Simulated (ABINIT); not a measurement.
**Run report: GaN, single-point calculation**

System: GaN (P6₃mc, 4 atoms in the cell).
Method: Kohn-Sham DFT of a periodic cell, PBE, JTH PAW PBE v2.0, no spin polarisation (ABINIT 10.8.3).

The structure derives from an entry of the Crystallography Open Database.

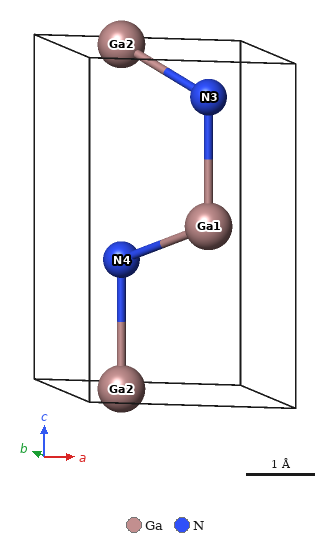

Figure 1. The structure (ball-and-stick view of the cell of the calculation, seen slightly off an axis; atoms are numbered from 1 in the order of the input).

## The input
```
# Pseudopotentials
pp_dirpath "./"
pseudos "Ga.GGA_PBE-JTH.xml, N.GGA_PBE-JTH.xml"

# Structure
acell 6.0093290763 6.0093290763 9.7623251598
rprim
     1.0000000000     0.0000000000     0.0000000000
    -0.5000000000     0.8660254038     0.0000000000
     0.0000000000     0.0000000000     1.0000000000
ntypat 2
znucl 31 7
natom 4
typat 1 1 2 2
xred
     0.6666666667     0.3333333333     0.5000000000
     0.3333333333     0.6666666667     0.0000000000
     0.6666666667     0.3333333333     0.8750000000
     0.3333333333     0.6666666667     0.3750000000

# Plane-wave basis
ecut 26.0
pawecutdg 48.0

# k points
kptopt 1
ngkpt 10 10 5
nshiftk 1
shiftk 0.0 0.0 0.0

# Exchange and correlation
ixc 11

# Bands and occupations
nband 22
occopt 3
tsmear 0.05 eV

# SCF cycle
nstep 100
tolvrs 1.0e-9

# Output
iomode 3
prtwf 0
prtden 0
prteig 0
prtebands 0
enunit 2
```

Run on 1 thread of Arm Neoverse V1, 24 GiB of memory available, shared host.

Run as:
```bash
abinit run.abi > log 2>&1
```

## Log
```
.Version 10.8.3 of ABINIT
 Symmetries : space group P6_3 m c (#186); Bravais hP (primitive hexag.)
================================================================================
 Values of the parameters that define the memory need of the present run
     intxc =       0    ionmov =       0      iscf =      17    lmnmax =      18
     lnmax =       6     mgfft =      48  mpssoang =       3    mqgrid =    3045
     natom =       4  nloc_mem =       2    nspden =       1   nspinor =       1
    nsppol =       1      nsym =      12    n1xccc =       1    ntypat =       2
    occopt =       3   xclevel =       2
       mpw =        1948          nfft =       43200          nkpt =          42
 PAW method is used; the additional fine FFT grid is defined by:
   mgfftf=        64    nfftf =    102400
================================================================================
================================================================================

--------------------------------------------------------------------------------
------------- Echo of variables that govern the present computation ------------
--------------------------------------------------------------------------------
 -outvars: echo values of preprocessed input variables --------
            acell      6.0093290763E+00  6.0093290763E+00  9.7623251598E+00 Bohr
              amu      6.97230000E+01  1.40067400E+01
             ecut      2.60000000E+01 Hartree
           enunit           2
              ixc          11
         kptrlatt       10    0    0      0   10    0      0    0    5
          kptrlen      4.88116258E+01
            natom           4
            nband          22
            ngfft          30      30      48
          ngfftdg          40      40      64
             nkpt          42
            nstep         100
             nsym          12
           ntypat           2
           occopt           3
        pawecutdg      4.80000000E+01 Hartree
         pawxcdev           0
           prtden           0
        prtebands           0
           prteig           0
            prtwf           0
            rprim      1.0000000000E+00  0.0000000000E+00  0.0000000000E+00
                      -5.0000000000E-01  8.6602540380E-01  0.0000000000E+00
                       0.0000000000E+00  0.0000000000E+00  1.0000000000E+00
          spgroup         186
           tolvrs      1.00000000E-09
           tsmear      1.83746611E-03 Hartree
            typat      1  1  2  2
           useylm           1
           xangst      1.5899999989E+00  9.1798692740E-01  2.5829999982E+00
                      -3.7217767267E-16  1.8359738548E+00  0.0000000000E+00
                       1.5899999989E+00  9.1798692740E-01  4.5202499969E+00
                      -3.7217767267E-16  1.8359738548E+00  1.9372499987E+00
            xcart      3.0046645381E+00  1.7347438800E+00  4.8811625799E+00
                      -7.0331387152E-16  3.4694877599E+00  0.0000000000E+00
                       3.0046645381E+00  1.7347438800E+00  8.5420345148E+00
                      -7.0331387152E-16  3.4694877599E+00  3.6608719349E+00
             xred      6.6666666667E-01  3.3333333333E-01  5.0000000000E-01
                       3.3333333333E-01  6.6666666667E-01  0.0000000000E+00
                       6.6666666667E-01  3.3333333333E-01  8.7500000000E-01
                       3.3333333333E-01  6.6666666667E-01  3.7500000000E-01
            znucl       31.00000    7.00000

================================================================================

 chkinp: Checking input parameters for consistency.

================================================================================
== DATASET  1 ==================================================================

--- !DatasetInfo
iteration_state: {dtset: 1, }
dimensions: {natom: 4, nkpt: 42, mband: 22, nsppol: 1, nspinor: 1, nspden: 1, mpw: 1948, }
cutoff_energies: {ecut:  26.0, pawecutdg:  48.0, }
electrons: {nelect:   3.60000000E+01, charge:   0.00000000E+00, occopt:   3.00000000E+00, tsmear:   1.83746611E-03, }
meta: {optdriver: 0, ionmov: 0, optcell: 0, iscf: 17, paral_kgb: 0, }
...

 Exchange-correlation functional for the present dataset will be:
  GGA: Perdew-Burke-Ernzerhof functional - ixc=11
  J.P.Perdew, K.Burke, M.Ernzerhof, PRL 77, 3865 (1996)

 Real(R)+Recip(G) space primitive vectors, cartesian coordinates (Bohr,Bohr^-1):
 R(1)=  6.0093291  0.0000000  0.0000000  G(1)=  0.1664079  0.0960757  0.0000000
 R(2)= -3.0046645  5.2042316  0.0000000  G(2)=  0.0000000  0.1921513  0.0000000
 R(3)=  0.0000000  0.0000000  9.7623252  G(3)=  0.0000000  0.0000000  0.1024346
 Unit cell volume ucvol=  3.0530638E+02 bohr^3
 Angles (23,13,12)=  9.00000000E+01  9.00000000E+01  1.20000000E+02 degrees

 Coarse grid specifications (used for wave-functions):

 getcut: wavevector=  0.0000  0.0000  0.0000  ngfft=  30  30  48
         ecut(hartree)=     26.000   => boxcut(ratio)=   2.14208

 Fine grid specifications (used for densities):

 getcut: wavevector=  0.0000  0.0000  0.0000  ngfft=  40  40  64
         ecut(hartree)=     48.000   => boxcut(ratio)=   2.10204

--- Pseudopotential description ------------------------------------------------
- pspini: atom type   1  psp file is ./Ga.GGA_PBE-JTH.xml
 Pseudopotential format is: paw10
 basis_size (lnmax)=  6 (lmn_size= 18), orbitals=   0   0   1   1   2   2
 Spheres core radius: rc_sph= 2.10359248
 Shapefunction is BESSEL type: shapef(r,l)=aa(1,l)*jl(q(1,l)*r)+aa(2,l)*jl(q(2,l)*r)
 Radius for shape functions =  1.80829011
 Compensation charge density is not taken into account in XC energy/potential

- pspini: atom type   2  psp file is ./N.GGA_PBE-JTH.xml
 Pseudopotential format is: paw10
 basis_size (lnmax)=  4 (lmn_size=  8), orbitals=   0   0   1   1
 Spheres core radius: rc_sph= 1.20497474
 Shapefunction is SIN type: shapef(r)=[sin(pi*r/rshp)/(pi*r/rshp)]**2
 Radius for shape functions =  1.00243812
 Compensation charge density is not taken into account in XC energy/potential

   1.92321609E+03                                ecore*ucvol(ha*bohr**3)
--------------------------------------------------------------------------------

================================================================================

--- !BeginCycle
iteration_state: {dtset: 1, }
solver: {iscf: 17, nstep: 100, nline: 4, wfoptalg: 10, }
tolerances: {tolvrs: 1.00E-09, }
...

     iter   Etot(hartree)      deltaE(h)  residm     nres2
 ETOT  1  -177.71847905146    -1.777E+02 1.194E+00 4.296E+01
 ETOT  2  -178.28415206407    -5.657E-01 3.678E-02 8.567E+00
 ETOT  3  -178.27682285731     7.329E-03 9.823E-03 8.346E-01
 ETOT  4  -178.27731761314    -4.948E-04 8.400E-03 3.127E-02
 ETOT  5  -178.27732174978    -4.137E-06 2.315E-03 3.800E-03
 ETOT  6  -178.27739379818    -7.205E-05 5.324E-04 1.103E-03
 ETOT  7  -178.27740154122    -7.743E-06 1.396E-04 2.023E-04
 ETOT  8  -178.27740141545     1.258E-07 2.116E-05 1.804E-05
 ETOT  9  -178.27740146575    -5.031E-08 9.390E-06 2.528E-06
 ETOT 10  -178.27740146433     1.427E-09 1.679E-06 2.901E-07
 ETOT 11  -178.27740146439    -6.517E-11 6.748E-07 1.499E-08
 ETOT 12  -178.27740146451    -1.138E-10 1.178E-07 2.138E-09
 ETOT 13  -178.27740146451    -4.121E-12 8.057E-08 2.575E-10

 At SCF step   13       nres2   =  2.58E-10 < tolvrs=  1.00E-09 =>converged.

 Cartesian components of stress tensor (hartree/bohr^3)
  sigma(1 1)= -2.41106348E-04  sigma(3 2)=  0.00000000E+00
  sigma(2 2)= -2.41106349E-04  sigma(3 1)=  0.00000000E+00
  sigma(3 3)= -3.14656172E-04  sigma(2 1)=  0.00000000E+00

--- !ResultsGS
iteration_state: {dtset: 1, }
comment   : Summary of ground state results
lattice_vectors:
- [  6.0093291,   0.0000000,   0.0000000, ]
- [ -3.0046645,   5.2042316,   0.0000000, ]
- [  0.0000000,   0.0000000,   9.7623252, ]
lattice_lengths: [   6.00933,    6.00933,    9.76233, ]
lattice_angles: [ 90.000,  90.000, 120.000, ] # degrees, (23, 13, 12)
lattice_volume:   3.0530638E+02
convergence: {deltae: -4.121E-12, res2:  2.575E-10, residm:  8.057E-08, diffor: null, }
etotal    :  -1.78277401E+02
entropy   :   0.00000000E+00
fermie    :   2.54648513E-01
cartesian_stress_tensor: # hartree/bohr^3
- [ -2.41106348E-04,   0.00000000E+00,   0.00000000E+00, ]
- [  0.00000000E+00,  -2.41106349E-04,   0.00000000E+00, ]
- [  0.00000000E+00,   0.00000000E+00,  -3.14656172E-04, ]
pressure_GPa:   7.8149E+00
xred      :
- [  6.6667E-01,   3.3333E-01,   5.0000E-01, Ga]
- [  3.3333E-01,   6.6667E-01,   0.0000E+00, Ga]
- [  6.6667E-01,   3.3333E-01,   8.7500E-01,  N]
- [  3.3333E-01,   6.6667E-01,   3.7500E-01,  N]
cartesian_forces: # hartree/bohr
- [  3.58462010E-28,   2.06958138E-28,  -2.67839624E-03, ]
- [ -3.58462010E-28,  -2.06958138E-28,  -2.67839624E-03, ]
- [ -0.00000000E+00,  -0.00000000E+00,   2.67839624E-03, ]
- [ -0.00000000E+00,  -0.00000000E+00,   2.67839624E-03, ]
force_length_stats: {min:   2.67839624E-03, max:   2.67839624E-03, mean:   2.67839624E-03, }
...

 Integrated electronic density in atomic spheres:
 ------------------------------------------------
 Atom  Sphere_radius  Integrated_density
    1        2.10359         11.19143698
    2        2.10359         11.19143698
    3        1.20497          2.55842099
    4        1.20497          2.55842099

================================================================================

 ----iterations are completed or convergence reached----

 Mean square residual over all n,k,spin=   24.172E-11; max=  80.571E-09
 reduced coordinates (array xred) for    4 atoms
       0.666666666667      0.333333333333      0.500000000000
       0.333333333333      0.666666666667      0.000000000000
       0.666666666667      0.333333333333      0.875000000000
       0.333333333333      0.666666666667      0.375000000000
 rms dE/dt=  1.5096E-02; max dE/dt=  2.6150E-02; dE/dt below (all hartree)
    1      -0.000000000000      0.000000000000      0.026150445718
    2       0.000000000000      0.000000000000      0.026150445718
    3       0.000000000000      0.000000000000     -0.026144304259
    4       0.000000000000      0.000000000000     -0.026144304259

 cartesian coordinates (angstrom) at end:
    1      1.58999999891869     0.91798692740371     2.58299999824324
    2     -0.00000000000000     1.83597385480742     0.00000000000000
    3      1.58999999891869     0.91798692740371     4.52024999692566
    4     -0.00000000000000     1.83597385480742     1.93724999868243

 cartesian forces (hartree/bohr) at end:
    1      0.00000000000000     0.00000000000000    -0.00267839623863
    2     -0.00000000000000    -0.00000000000000    -0.00267839623863
    3     -0.00000000000000    -0.00000000000000     0.00267839623863
    4     -0.00000000000000    -0.00000000000000     0.00267839623863
 frms,max,avg= 1.5463728E-03 2.6783962E-03   0.000E+00  0.000E+00 -3.145E-07 h/b

 cartesian forces (eV/Angstrom) at end:
    1      0.00000000000000     0.00000000000000    -0.13772867220438
    2     -0.00000000000000    -0.00000000000000    -0.13772867220438
    3     -0.00000000000000    -0.00000000000000     0.13772867220438
    4     -0.00000000000000    -0.00000000000000     0.13772867220438
 frms,max,avg= 7.9517686E-02 1.3772867E-01   0.000E+00  0.000E+00 -1.617E-05 e/A
 length scales=  6.009329076300  6.009329076300  9.762325159800 bohr
              =  3.179999997837  3.179999997837  5.165999996486 angstroms
 Fermi (or HOMO) energy (hartree) =   0.25465   Average Vxc (hartree)=  -0.39655
 Eigenvalues (hartree) for nkpt=  42  k points:
 kpt#   1, nband= 22, wtk=  0.00200, kpt=  0.0000  0.0000  0.0000 (reduced coord)
  -0.37351   -0.33826   -0.27760   -0.27682   -0.27682   -0.27447   -0.27447   -0.26748
  -0.26748   -0.26369   -0.26369   -0.21787   -0.04541    0.17820    0.17820    0.21511
   0.21730    0.21730    0.28933    0.37501    0.55724    0.58168
      occupation numbers for kpt#   1
   2.00000    2.00000    2.00000    2.00000    2.00000    2.00000    2.00000    2.00000
   2.00000    2.00000    2.00000    2.00000    2.00000    2.00000    2.00000    2.00000
   2.00000    2.00000    0.00000    0.00000    0.00000    0.00000
 prteigrs : prtvol=0 or 1, do not print more k-points.

 Fermi (or HOMO) energy (eV) =   6.92934   Average Vxc (eV)= -10.79075
 Eigenvalues (   eV  ) for nkpt=  42  k points:
 kpt#   1, nband= 22, wtk=  0.00200, kpt=  0.0000  0.0000  0.0000 (reduced coord)
 -10.16381   -9.20449   -7.55391   -7.53260   -7.53260   -7.46873   -7.46873   -7.27854
  -7.27854   -7.17542   -7.17542   -5.92853   -1.23559    4.84896    4.84896    5.85336
   5.91293    5.91293    7.87302   10.20465   15.16328   15.82823
 prteigrs : prtvol=0 or 1, do not print more k-points.

--- !EnergyTerms
iteration_state     : {dtset: 1, }
comment             : Components of total free energy in Hartree
kinetic             :  2.18407837904764E+01
hartree             :  4.67044012389854E+01
xc                  : -8.69082375024695E+00
Ewald energy        : -1.17003474182718E+02
psp_core            :  6.29929879876201E+00
local_psp           : -1.29615931471257E+02
PAW spherical_terms :  2.18833717716265E+00
internal            : -1.78277408398836E+02
'-kT*entropy'       : -1.97099143276374E-12
total_energy        : -1.78277408398838E+02
total_energy_eV     : -4.85117541887327E+03
...

--- !EnergyTermsDC
iteration_state     : {dtset: 1, }
comment             : '"Double-counting" decomposition of free energy'
band_energy         : -5.38084968660411E+00
Ewald energy        : -1.17003474182718E+02
psp_core            :  6.29929879876201E+00
xc_dc               : -4.48529120022046E+01
PAW spherical_terms : -1.73394643917425E+01
internal            : -1.78277401464508E+02
'-kT*entropy'       : -1.97099143276374E-12
total_energy_dc     : -1.78277401464510E+02
total_energy_dc_eV  : -4.85117523018059E+03
...

--- !EnergyTermsWithPAWCore
iteration_state     : {dtset: 1, }
comment             : 'Components of total free energy, including PAW core contributions'
Total energy        : -3.99767213292275E+03
Total energy DC     : -3.99767212598842E+03
Total energy (eV)   : -1.08782200493756E+05
Total energy DC (eV): -1.08782200305063E+05
...

 Cartesian components of stress tensor (hartree/bohr^3)
  sigma(1 1)= -2.41106348E-04  sigma(3 2)=  0.00000000E+00
  sigma(2 2)= -2.41106349E-04  sigma(3 1)=  0.00000000E+00
  sigma(3 3)= -3.14656172E-04  sigma(2 1)=  0.00000000E+00

-Cartesian components of stress tensor (GPa)         [Pressure=  7.8149E+00 GPa]
- sigma(1 1)= -7.09359367E+00  sigma(3 2)=  0.00000000E+00
- sigma(2 2)= -7.09359369E+00  sigma(3 1)=  0.00000000E+00
- sigma(3 3)= -9.25750420E+00  sigma(2 1)=  0.00000000E+00

== END DATASET(S) ==============================================================
================================================================================

 -outvars: echo values of variables after computation  --------
            acell      6.0093290763E+00  6.0093290763E+00  9.7623251598E+00 Bohr
           etotal     -1.7827740146E+02
            fcart      3.5846200985E-28  2.0695813788E-28 -2.6783962386E-03
                      -3.5846200985E-28 -2.0695813788E-28 -2.6783962386E-03
                      -0.0000000000E+00 -0.0000000000E+00  2.6783962386E-03
                      -0.0000000000E+00 -0.0000000000E+00  2.6783962386E-03
            rprim      1.0000000000E+00  0.0000000000E+00  0.0000000000E+00
                      -5.0000000000E-01  8.6602540380E-01  0.0000000000E+00
                       0.0000000000E+00  0.0000000000E+00  1.0000000000E+00
           strten     -2.4110634829E-04 -2.4110634903E-04 -3.1465617219E-04
                       0.0000000000E+00  0.0000000000E+00  0.0000000000E+00
           xangst      1.5899999989E+00  9.1798692740E-01  2.5829999982E+00
                      -3.7217767267E-16  1.8359738548E+00  0.0000000000E+00
                       1.5899999989E+00  9.1798692740E-01  4.5202499969E+00
                      -3.7217767267E-16  1.8359738548E+00  1.9372499987E+00
             xred      6.6666666667E-01  3.3333333333E-01  5.0000000000E-01
                       3.3333333333E-01  6.6666666667E-01  0.0000000000E+00
                       6.6666666667E-01  3.3333333333E-01  8.7500000000E-01
                       3.3333333333E-01  6.6666666667E-01  3.7500000000E-01
 Calculation completed.
```

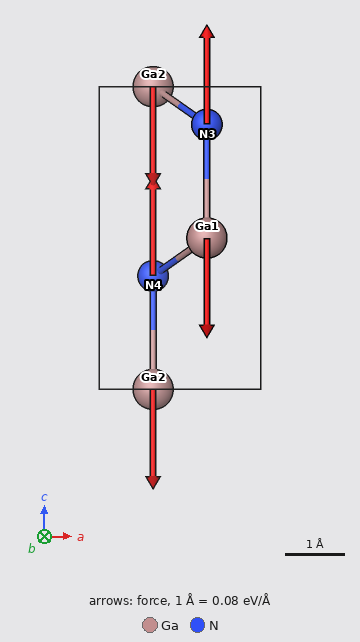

Figure 2. Forces on the atoms as red arrows (ball-and-stick view of the cell of the calculation, along the b axis; atoms are numbered from 1 in the order of the input). The largest act on Ga1, Ga2 (0.14 eV/Å); N3, N4 (0.14 eV/Å). The geometry is not a stationary point of this energy.

## Summary

- outcome: converged
- space group (tolerance 0.01 Å): P6₃mc (186)
- electrons treated: 36
- free energy: −4851.1752 eV
- Fermi energy: 6.929 eV
- gap on the k-point mesh: 1.96 eV
- pressure: 7.81 GPa
- largest force (length of the vector): 0.138 eV/Å
- wall time: 77 s
- peak memory: 0.16 GiB

The cell is under a pressure of 7.8 GPa at this level, so it is not at its equilibrium volume.
